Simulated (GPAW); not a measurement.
**TlCl: density, localisation and related maps**

Input file:

```
from ase import Atoms
from ase.dft.bandgap import bandgap
from ase.io import write
from ase.units import Bohr, GPa
from gpaw import GPAW, PW
from gpaw.elf import elf_from_dft_calculation

atoms = Atoms(['Tl', 'Cl'],
              cell=[[3.834, 0.0, 0.0],
                    [0.0, 3.834, 0.0],
                    [0.0, 0.0, 3.834]],
              scaled_positions=[[0.0, 0.0, 0.0],
                                [0.5, 0.5, 0.5]],
              pbc=True)

calc = GPAW(mode=PW(600),
            xc='PBE',
            kpts={'size': (7, 7, 7), 'gamma': True},
            occupations={'name': 'methfessel-paxton', 'order': 0, 'width': 0.02},
            nbands=19,
            convergence={'density': 1e-05, 'energy': 1e-05},
            maxiter=150,
            txt='gpaw.txt')
atoms.calc = calc
energy = atoms.get_potential_energy()
forces = atoms.get_forces()
stress = atoms.get_stress()
calc.write('gs.gpw')
write('result.traj', atoms)
print(f'Energy: {energy:.6f} eV')
print('Forces (eV/A):')
print(forces.round(4))
print('Stress (GPa):', (stress / GPa).round(3))
print('Fermi level:', round(calc.get_fermi_level(), 4), 'eV')
print(f'Gap: {bandgap(calc)[0]:.4f} eV, direct: {bandgap(calc, direct=True)[0]:.4f} eV')

# fields on the real-space grid
write('density.cube', atoms, data=calc.get_pseudo_density() * Bohr**3)
write('potential.cube', atoms, data=calc.get_electrostatic_potential())
write('elf.cube', atoms, data=elf_from_dft_calculation(calc).data)
```

Launched as:

```sh
OMP_NUM_THREADS=1 python run.py
```

Below, planes, directions and counts refer to the conventional cell (a = 3.83 Å, b = 3.83 Å, c = 3.83 Å, α = 90.00°, β = 90.00°, γ = 90.00°).

Space group Pm-3m.

These are results of GPAW, Kohn-Sham DFT of a periodic cell, PBE, GPAW PAW data sets (gpaw-data 1.2.1), not measurements.

The density is the valence pseudo-density of a PAW calculation; it isn't the true density close to the nuclei.

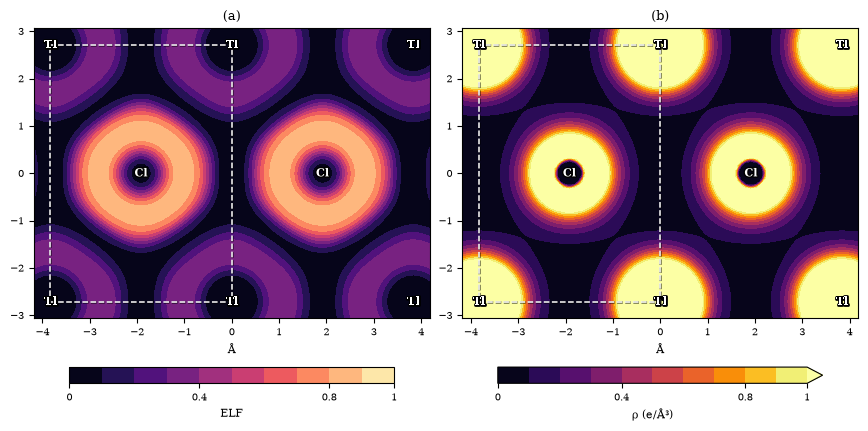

Figure 1. (a) ELF; (b) valence charge density (pseudo) on the (101̄) plane of the conventional cell.

Question: Describe what can be read from this map.

Answer:
- The section cuts through Tl and Cl sites.
- Tl–Cl (3.32 Å): ρ is about 0.1 e/Å³ halfway; the ELF is about 0.10 at the midpoint; no shared electron pair shows on this line.
- Between the atoms the lowest density in this plane is 0.04 e/Å³.

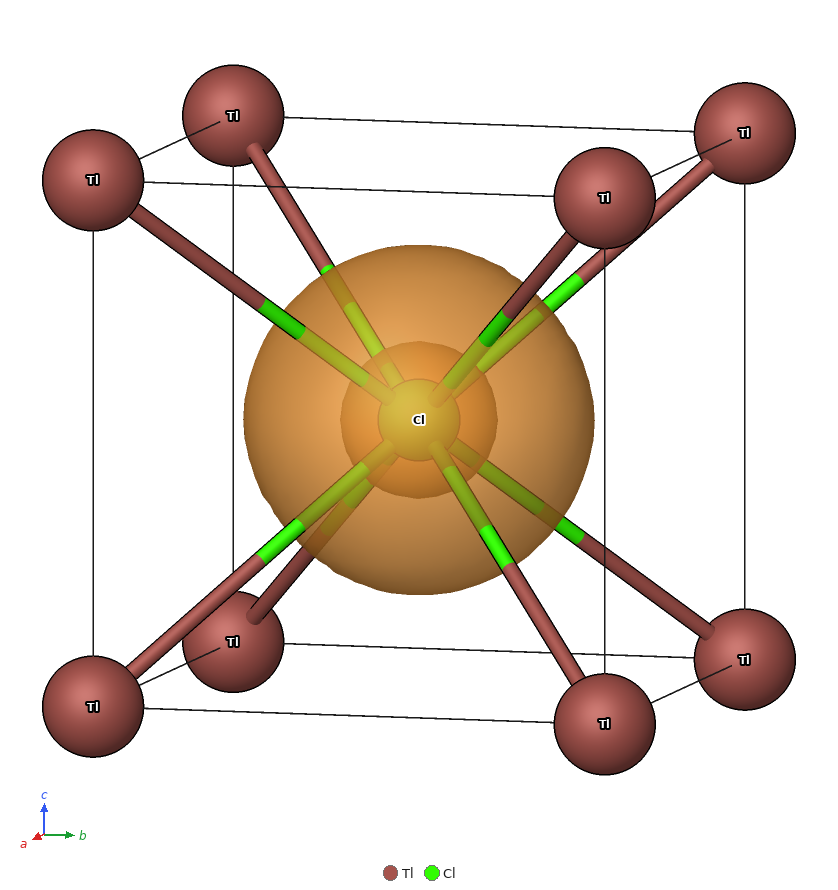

Figure 2. Isosurface of the ELF at 0.65 (orange), seen slightly off an axis. Core shells and regions of very low density are left out. Sticks mark near contacts.

Question: Where are the electrons localised?

Answer: The surface consists of one region wrapped around Cl (its valence shell), counted in one cell of 2 atoms. Any copies at cell faces, edges or corners count once.

Question: Does the calculation make it a metal, or give it a gap?

Answer: It is gapped, with a Kohn–Sham gap of 2.5 eV on the k-point mesh (the band edges may lie off the mesh, which would make the gap smaller).

Time and hardware: the PBE single point behind this (2 atoms in its input) took 14 s (wall time) on one thread of Intel Xeon at 2.7 GHz. The host was shared with other jobs.
